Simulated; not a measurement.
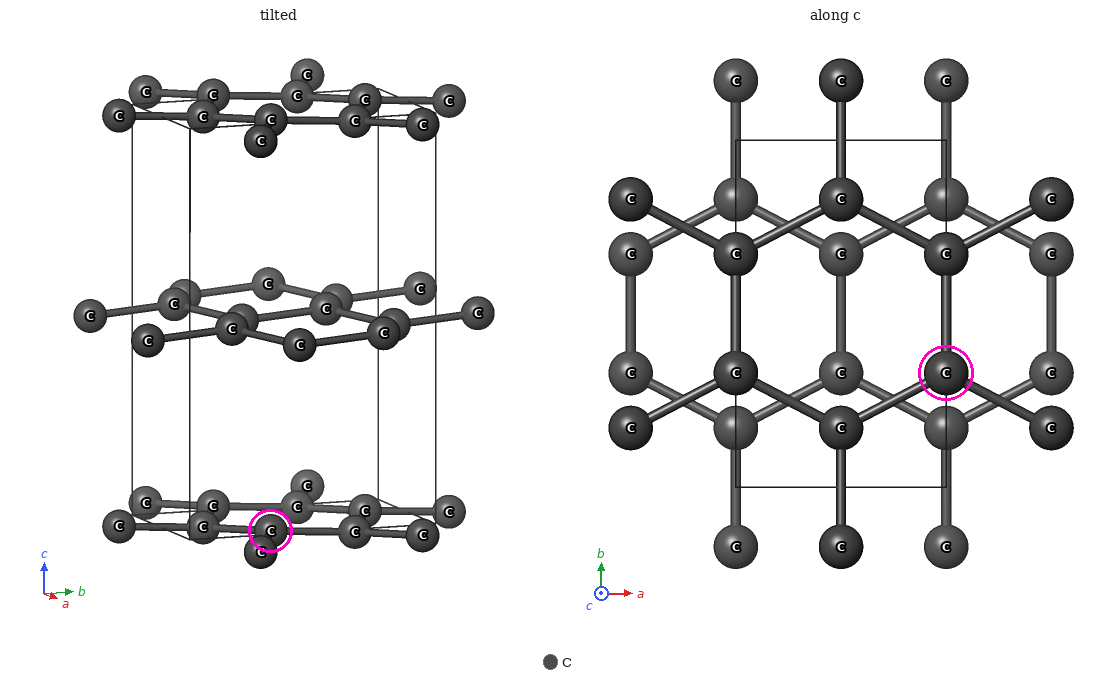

The figure gives a ball-and-stick picture of the atoms, viewed slightly off an axis and along the c axis. The frame is the drawn cell (a repeat of the simulation cell); atoms at its boundary are shown with their periodic copies. Every bond is drawn to its end, so some atoms lie outside the box.

Lattice: a = 2.66 Å, b = 4.38 Å, c = 6.93 Å, α = 90.00°, β = 90.00°, γ = 90.00°.

Connected in the drawing: C–C up to 1.76 Å (cut-off distances).

The composition is C.

**Describe the bonded network.**

The contacts within bonding distance build C layers parallel to (001).

**Give the element and the coordination of the marked atom.**

It is a carbon atom, bonded to three C in a trigonal planar arrangement at about 1.5 Å.

Origin of the cell: a structure listed in the Materials Project. The cell was then strained or its atoms displaced on purpose. A calculation with the program used it as input.

At this level of theory the cell isn't at rest (stretched, at -34 GPa and force components up to 1.8 eV/Å), so its distances can differ from those at equilibrium, the more so the softer the solid.

Timing: the PBEsol single point behind this (4 atoms in its input) took 33 s of wall time on one thread (processor not recorded). The program was a development build.
